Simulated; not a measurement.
# Cu (P6_3/mmc): equation of state

Aim: energy against volume of Cu in PBE, for its equilibrium volume and stiffness.

Everything below comes from runs of the program. Logs are shortened: lines on timing, memory, paths and dates and some standing lists are left out, and cuts for length are marked.

## (1) The structure

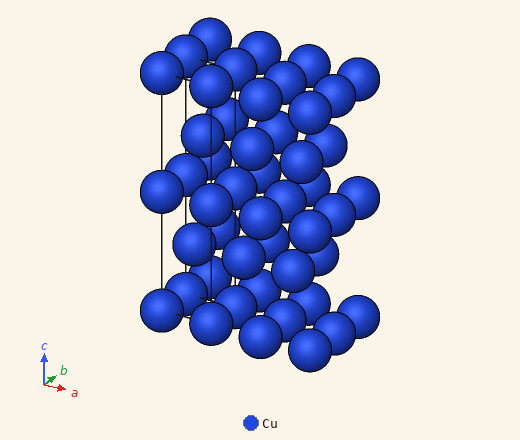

The structure, seen slightly off an axis (copper blue).

This isn't the form of Cu at room conditions, which is fcc.

## (2) Single point, PBE, 10.77 Å³/atom (volume scaled by 0.94)

The input, input.yaml:

```yaml
crystal:
  lattice:
    - [2.479101285, 0.0, 0.0]
    - [-1.2395506425, 2.1469646914, 0.0]
    - [0.0, 0.0, 8.0931592851]
  atoms:
    - { symbol: Cu, position: [0.6666666667, 0.3333333333, 0.75] }
    - { symbol: Cu, position: [0.0, 0.0, 0.5] }
    - { symbol: Cu, position: [0.3333333333, 0.6666666667, 0.25] }
    - { symbol: Cu, position: [0.0, 0.0, 0.0] }
hamiltonian:
  xc: pbe
  pseudopotentials: { kind: paw }
kpoints:
  mp_grid: { grid: [12, 12, 4] }
scf:
  occupations: { method: fermi_dirac, width: 0.05 }
output:
  forces: true
  stress: true
  eigenvalues: true
```

Potentials or basis: built-in PAW.

Started as:

```bash
dft run input.yaml --threads 2 --pin off --max-ram 5120MiB --backend cpu --events-out ev --progress --plain --runs-dir out
```

Log:

```text
Warning: RAYON_NUM_THREADS=2 ignored (pool sized by the plan → 2); use --threads N
Engine: dft, aarch64-unknown-linux-gnu
Pseudopotentials: kind: paw
Pseudopotential: Cu, paw, valence charge 19, recommended cutoff 420 eV (normal), Cu.paw
Functional definition: PBE
  parameter kappa = 0.804
  parameter beta = 0.06672455060314922
  exchange = pbe_x(kappa = kappa, mu = beta*pi^2/3)
  correlation = pbe_c(beta = beta)
Crystal: 4 atoms, lattice volume = 43.076 Å³
Basis set: ecut = 420 eV, 813 PW (Γ), exchange–correlation on 36×36×120 points (8 copies of the dense FFT grid, shifted against one another)
Bands: 46, of which v1, the nominal top of the filled ones, is band 38 counted from 1 (37 counted from 0)
Symmetry: 24 space group operations
Space group: P63/mmc (ITA 194), of the structure as read, at distance tolerance 3.5e-5 Å
k-points: 57 of 576
Non-local potential: Cu, projectors of the file, l = 0: 3, l = 1: 2, l = 2: 3, l = 3: 1
PAW form: soft (Blöchl's): semilocal exchange-correlation on the pseudo side does not see the compensation charge
PAW one-centre angular grid: Cu, 590 points (default); XC on 64 Gauss nodes
Initial density: superposition of atomic densities (neutral atoms: chi_scale 0, normalization atom), corrected by the library's trained network
Initial wavefunctions: pseudopotential atomic-orbital guess
Functional: x = pbe(κ = 0.804, μ = 0.2195149727645171), c = pbe(β = 0.06672455060314922)
SCF iter   1: F=—  HF=-26500.414845 eV  |F-HF|=—  |Δ(HF+E_count)|=         —  Δρ=1.97e-3  dr2=1.50e-3  ethr=1.77e-3  ⟨swp⟩=5.6  Hψ=8488  notcnv=0  defer=68
preconditioner: auto → Kerker (q_TF=auto, 2.999 Å⁻¹)  [metal: Δε(μ)=0.068 eV  Ē_g=11.677 eV  σ=0.050 eV  W_gap=0.31  n_scr=12 (ndim 8)  ℏωp=37.5 eV  f_vac=0.000  D(μ)=1.66/eV (n_scr^D=6)]
SCF iter   2: F=—  HF=-26500.415420 eV  |F-HF|=—  |Δ(HF+E_count)|=   5.74e-4  Δρ=9.23e-4  dr2=4.29e-4  ethr=1.97e-6  ⟨swp⟩=2.1  Hψ=4613  notcnv=0  defer=85
SCF iter   3: F=—  HF=-26500.415446 eV  |F-HF|=—  |Δ(HF+E_count)|=   2.67e-5  Δρ=5.60e-4  dr2=2.06e-4  ethr=5.65e-7  ⟨swp⟩=2.4  Hψ=3794  notcnv=0  defer=85
SCF iter   4: F=—  HF=-26500.415416 eV  |F-HF|=—  |Δ(HF+E_count)|=   3.04e-5  Δρ=1.47e-4  dr2=1.30e-5  ethr=2.71e-7  ⟨swp⟩=1.6  Hψ=2649  notcnv=0  defer=85
SCF iter   5: F=—  HF=-26500.415436 eV  |F-HF|=—  |Δ(HF+E_count)|=   2.06e-5  Δρ=8.82e-5  dr2=3.07e-6  ethr=1.71e-8  ⟨swp⟩=2.0  Hψ=3694  notcnv=0  defer=85
SCF iter   6: F=—  HF=-26500.415435 eV  |F-HF|=—  |Δ(HF+E_count)|=   1.04e-6  Δρ=3.58e-5  dr2=3.21e-7  ethr=4.04e-9  ⟨swp⟩=2.0  Hψ=3853  notcnv=0  defer=85
SCF iter   7: F=-26500.415435 eV  HF=-26500.415435 eV  |F-HF|=1.16e-8  |Δ(HF+E_count)|=   3.21e-8  Δρ=8.24e-6  dr2=3.61e-8  ethr=1.32e-10  ⟨swp⟩=7.5  Hψ=11264  notcnv=0
SCF 1 converged in 7 iterations: F = -26500.415435 eV  dr2 = 3.61e-8
SCF converged after 7 iterations
Free energy (F): -26500.415435 eV
Harris-Foulkes:  -26500.415435 eV  (|F-HF|=1.16e-8)
Internal energy: -26500.402354 eV  (E = F + TS)
E sigma→0 (E₀):  -26500.408895 eV
Entropy (-TS):   -0.013081 eV (-3.270 meV/atom)
Fermi energy:    18.794071 eV
--- Per-component energies (eV) ---
  E_band       = -1298.951550
  E_kinetic    = 1205.134403
  E_local      = -15515.397425  (includes V_loc(G=0)·N_el)
  E_nonlocal   = 1555.188147
  E_hartree    = 6860.638610
  E_xc         = -361.844781
  E_vxc        = -467.224344  (∫ρ·V_xc dr)
  E_paw        = -6646.565723  (= ΣΔE_a)
  E_vpaw       = -1797.937008  (= ΣTr[D̂ρ^β])
  E_aug_tail   = 0.001286  (compensation charges beyond the density's cutoff)
  E_ewald      = -13597.556870
  E_smearing   = -0.013081  (= −TS)
  E_closure    = -0.000000  (closes the sum)
  Σ components = -26500.415435   (vs F -26500.415435, Δ=0.00e0)
--- Forces (eV/Å), atoms counted from 1 ---
  atom   1  Cu     0.00000000    -0.00000000    -0.00000000
  atom   2  Cu     0.00000000    -0.00000000    -0.00000000
  atom   3  Cu     0.00000000     0.00000000     0.00000000
  atom   4  Cu    -0.00000000     0.00000000    -0.00000000
  max |Σ_I F_I| component: 4.63e-18 eV/Å
--- Stress (GPa, compression-positive) ---
       19.491745      -0.000000       0.000000
        0.000000      19.491745       0.000000
        0.000000       0.000000      18.965282
  P = ⅓ Tr σ = 19.3163 GPa (193.163 kbar)
--- Band table (eV; the first three rows and the last of 57) ---
  k-point 0: bands = ["-93.9624", "-93.9579", "-93.9379", "-93.9333", "-51.4012", "-51.3317", "-51.3164", "-51.2705", "-51.2705", "-51.2657", "-51.2657", "-51.2463", "-51.2432", "-51.2432", "-51.2384", "-51.2384", "8.7110", "10.9623", "10.9785", "13.2118", "15.2477", "15.2488", "15.5231", "15.5231", "15.5270", "15.5270", "15.5485", "15.7478", "15.7478", "15.7718", "15.7718", "16.3272", "16.3272", "16.6153", "16.6153", "16.7979", "16.7979", "17.1312", "17.1312", "17.5241", "23.1049", "32.0778", "32.0783", "40.7531", "41.4691", "42.0075"]
  k-point 1: bands = ["-93.9619", "-93.9587", "-93.9371", "-93.9338", "-51.3954", "-51.3545", "-51.2936", "-51.2699", "-51.2699", "-51.2665", "-51.2665", "-51.2522", "-51.2424", "-51.2424", "-51.2390", "-51.2390", "8.8635", "10.0362", "11.9718", "13.1218", "15.3106", "15.3760", "15.5142", "15.5448", "15.5448", "15.5519", "15.5519", "15.7120", "15.7120", "15.7348", "15.7348", "16.3723", "16.3723", "16.5634", "16.5634", "16.8688", "16.8688", "16.9160", "17.0934", "17.0934", "24.0899", "29.0350", "35.3215", "40.8416", "41.1921", "41.9163"]
  k-point 2: bands = ["-93.9604", "-93.9604", "-93.9354", "-93.9354", "-51.3789", "-51.3789", "-51.2689", "-51.2689", "-51.2683", "-51.2683", "-51.2683", "-51.2683", "-51.2406", "-51.2406", "-51.2406", "-51.2406", "9.3137", "9.3137", "12.7533", "12.7533", "15.4227", "15.4227", "15.5859", "15.5859", "15.5859", "15.5859", "15.6736", "15.6736", "15.6736", "15.6736", "15.9324", "15.9324", "16.4682", "16.4682", "16.4682", "16.4682", "16.9929", "16.9929", "16.9929", "16.9929", "26.2962", "26.2962", "38.6597", "38.6597", "41.0933", "41.0933"]
  k-point 56: bands = ["-93.9420", "-93.9420", "-93.9220", "-93.9220", "-51.3675", "-51.3675", "-51.3515", "-51.3515", "-51.3478", "-51.3478", "-51.3215", "-51.3215", "-51.2892", "-51.2892", "-51.2837", "-51.2837", "14.3265", "14.3265", "14.4408", "14.4408", "14.4983", "14.4983", "14.6246", "14.6246", "15.2738", "15.2738", "15.3088", "15.3088", "16.1660", "16.1660", "16.5149", "16.5149", "17.0171", "17.0171", "17.1238", "17.1238", "22.3803", "22.3803", "22.7748", "22.7748", "23.2854", "23.2854", "26.4675", "26.4675", "27.8746", "27.8746"]
```

It took 2.5 s on 2 threads of Arm Neoverse V2, shared host; peak memory 0.37 GiB.

Results:

| Item | Value |
| --- | --- |
| Free energy | -26500.4154 eV |
| Pressure | 19.3 GPa |
| Band gap on the k mesh | none (metal or under the smearing width) |

## (3) Single point, PBE, 11.00 Å³/atom (volume scaled by 0.96)

input.yaml, as its differences from that of step 2:

```diff
@@ -2,5 +2,5 @@
   lattice:
-    - [2.479101285, 0.0, 0.0]
-    - [-1.2395506425, 2.1469646914, 0.0]
-    - [0.0, 0.0, 8.0931592851]
+    - [2.49656032, 0.0, 0.0]
+    - [-1.24828016, 2.1620846592, 0.0]
+    - [0.0, 0.0, 8.1501552425]
   atoms:
```

Potentials or basis: built-in PAW.

Started as:

```bash
dft run input.yaml --threads 2 --pin off --max-ram 5120MiB --backend cpu --events-out ev --progress --plain --runs-dir out
```

It took 2.5 s on 2 threads of Arm Neoverse V2, shared host; peak memory 0.37 GiB.

It converged, with:

| Property | Result |
| --- | --- |
| Free energy | -26500.5124 eV |
| Pressure | 14.7 GPa |
| Band gap on the k mesh | none (metal or under the smearing width) |

## (4) Single point, PBE, 11.23 Å³/atom (volume scaled by 0.98)

input.yaml, as its differences from that of step 3:

```diff
@@ -2,5 +2,5 @@
   lattice:
-    - [2.49656032, 0.0, 0.0]
-    - [-1.24828016, 2.1620846592, 0.0]
-    - [0.0, 0.0, 8.1501552425]
+    - [2.5137785214, 0.0, 0.0]
+    - [-1.2568892608, 2.1769960591, 0.0]
+    - [0.0, 0.0, 8.2063649859]
   atoms:
```

Started as:

```bash
dft run input.yaml --threads 2 --pin off --max-ram 5120MiB --backend cpu --events-out ev --progress --plain --runs-dir out
```

It took 2.5 s on 2 threads of Arm Neoverse V2, shared host; peak memory 0.37 GiB.

It converged, with:

- Free energy: -26500.5843 eV
- Pressure: 10.5 GPa
- Band gap on the k mesh: none (metal or under the smearing width)

## (5) Single point, PBE, 11.46 Å³/atom

input.yaml, as its differences from that of step 4:

```diff
@@ -2,5 +2,5 @@
   lattice:
-    - [2.5137785214, 0.0, 0.0]
-    - [-1.2568892608, 2.1769960591, 0.0]
-    - [0.0, 0.0, 8.2063649859]
+    - [2.5307640267, 0.0, 0.0]
+    - [-1.2653820134, 2.1917059381, 0.0]
+    - [0.0, 0.0, 8.26181508]
   atoms:
@@ -21 +21,5 @@
   eigenvalues: true
+  write_density: true
+  write_potential: true
+  elf: true
+  volumetric_format: npy
```

Started as:

```bash
dft run input.yaml --threads 2 --pin off --max-ram 5120MiB --backend cpu --events-out ev --progress --plain --runs-dir out
```

Wall time 3.5 s (2 threads of Arm Neoverse V2, shared host); peak memory 0.38 GiB.

Results (log left out):

| Item | Value |
| --- | --- |
| Free energy | -26500.6338 eV |
| Pressure | 6.9 GPa |
| Band gap on the k mesh | none (metal or under the smearing width) |

## (6) Single point, PBE, 11.69 Å³/atom (volume scaled by 1.02)

input.yaml, as its differences from that of step 5:

```diff
@@ -2,5 +2,5 @@
   lattice:
-    - [2.5307640267, 0.0, 0.0]
-    - [-1.2653820134, 2.1917059381, 0.0]
-    - [0.0, 0.0, 8.26181508]
+    - [2.5475245418, 0.0, 0.0]
+    - [-1.273762271, 2.20622097, 0.0]
+    - [0.0, 0.0, 8.3165306817]
   atoms:
```

Potentials or basis: built-in PAW.

Started as:

```bash
dft run input.yaml --threads 2 --pin off --max-ram 5120MiB --backend cpu --events-out ev --progress --plain --runs-dir out
```

Run time: 4 s. Hardware: 2 threads of Arm Neoverse V2, shared host; peak memory 0.38 GiB.

It converged, with:

| Item | Value |
| --- | --- |
| Free energy | -26500.6634 eV |
| Pressure | 3.6 GPa |
| Band gap on the k mesh | none (metal or under the smearing width) |

## (7) Single point, PBE, 11.91 Å³/atom (volume scaled by 1.04)

input.yaml, as its differences from that of step 6:

```diff
@@ -2,5 +2,5 @@
   lattice:
-    - [2.5475245418, 0.0, 0.0]
-    - [-1.273762271, 2.20622097, 0.0]
-    - [0.0, 0.0, 8.3165306817]
+    - [2.5640673725, 0.0, 0.0]
+    - [-1.2820336863, 2.2205474816, 0.0]
+    - [0.0, 0.0, 8.3705356409]
   atoms:
@@ -21,5 +21 @@
   eigenvalues: true
-  write_density: true
-  write_potential: true
-  elf: true
-  volumetric_format: npy
```

Started as:

```bash
dft run input.yaml --threads 2 --pin off --max-ram 5120MiB --backend cpu --events-out ev --progress --plain --runs-dir out
```

Wall time 2.9 s (2 threads of Arm Neoverse V2, shared host); peak memory 0.37 GiB.

It converged, with:

```
Free energy            : -26500.6753 eV
Pressure               : 0.6 GPa
Band gap on the k mesh : none (metal or under the smearing width)
```

## (8) Single point, PBE, 12.14 Å³/atom (volume scaled by 1.06)

input.yaml, as its differences from that of step 7:

```diff
@@ -2,5 +2,5 @@
   lattice:
-    - [2.5640673725, 0.0, 0.0]
-    - [-1.2820336863, 2.2205474816, 0.0]
-    - [0.0, 0.0, 8.3705356409]
+    - [2.5803994521, 0.0, 0.0]
+    - [-1.2901997261, 2.2346914775, 0.0]
+    - [0.0, 0.0, 8.423852592]
   atoms:
```

Started as:

```bash
dft run input.yaml --threads 2 --pin off --max-ram 5120MiB --backend cpu --events-out ev --progress --plain --runs-dir out
```

Wall time 2.8 s (2 threads of Arm Neoverse V2, shared host); peak memory 0.37 GiB.

Results (log left out):

```yaml
Free_energy: -26500.6715 eV
Pressure: -2.0 GPa
Band_gap_on_the_k_mesh: none (metal or under the smearing width)
```

## (9) Equation of state, PBE

Potentials or basis: built-in PAW.

This step only gathers the single runs of the series.

Results:

```
Equilibrium volume                        : 11.97 Å³/atom
Bulk modulus at fixed shape and positions : 140 GPa
Pressure derivative of the bulk modulus   : 5.0
```

Energy against volume, from the lowest point:
```csv
volume (Å³/atom),energy (meV/atom)
10.769,64.97
10.998,40.73
11.227,22.76
11.456,10.38
11.686,2.97
11.915,0.00
12.144,0.96
```

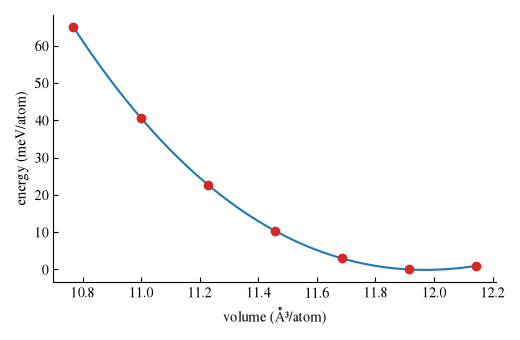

E(V) and its fit.

Caveat: the cell was scaled at fixed shape and fractional positions, which overstates the stiffness of a crystal with free parameters, most of all of layers and chains.
